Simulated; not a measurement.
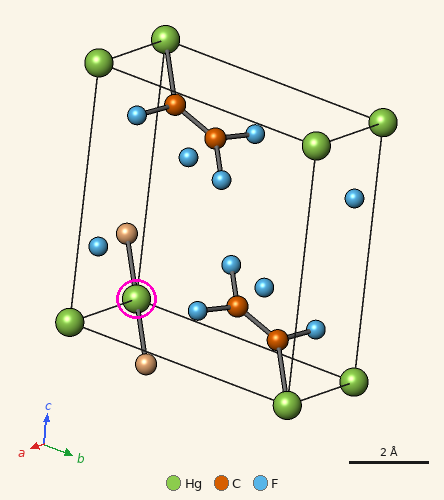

This ball-and-stick model is shown slightly off an axis. The parallelepiped is the conventional unit cell. The neighbours of the ringed atom that lie outside the box are added in fainter colours.

What composition does the cell have?

HgC4F6. The cell holds 1 Hg, 4 C, 6 F, counting shared atoms by their share.

Identify the circled atom and its coordination.

It is the only mercury atom in the cell, bonded to two C in a linear arrangement at about 2.1 Å.

What are the crystal system and the lattice centring?

Primitive triclinic.

Which space group does it belong to?

P-1 (No. 2).

To which atoms is each F bonded?

Each F has one C at about 1.3 Å.

The model was built from a structure based on an entry of the Crystallography Open Database. It is drawn as it came out of a relaxation with the program, DFT PBE+D3(BJ), scalar-relativistic, plane waves, PAW.

Time and hardware: the PBE+D3(BJ) cell relaxation behind this (11 atoms in its input) took 3.5 min on 2 threads of Intel Xeon Platinum 8259CL (Skylake/Cascade Lake), with a peak memory of 0.73 GiB. The host was shared, so the time is rough. The program was a development build.
